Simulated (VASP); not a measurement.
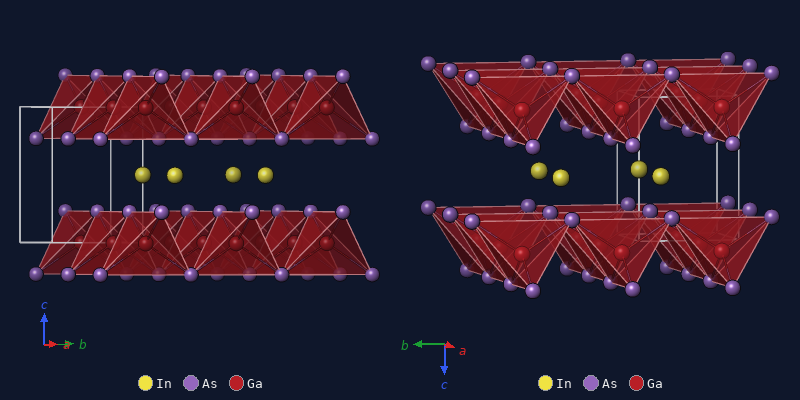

Polyhedra are drawn about Ga (bonds: As–Ga below 2.8 Å); other atoms are plain spheres. Two views of the same piece.

System InGaAs₂ (space group P-4m2, No. 115); source of the atomic positions: a cell listed in the Materials Project, as set up for an electronic-structure calculation.

Q: What figure surrounds each Ga atom, and what does it share with the other drawn polyhedra?

A: Ga: GaAs4 tetrahedron, sharing corners with four neighbours.

Q: What is the connectivity of the polyhedra: isolated, groups, chains, layers or framework?

A: They form layers of corner-sharing tetrahedra parallel to (001). Their corner atoms also have In as close neighbours (those links are not drawn).

Q: How far apart are the centres of linked polyhedra?

A: Centre to centre across a shared corner: 4.23 Å.

The PBEsol single point behind this (4 atoms in its input) took 29 s of wall time on one MPI rank of Intel Xeon 6975P-C (Granite Rapids). The command was `mpirun -np 1 vasp_std > vasp.out`. The host was shared with other jobs, which can slow a run.
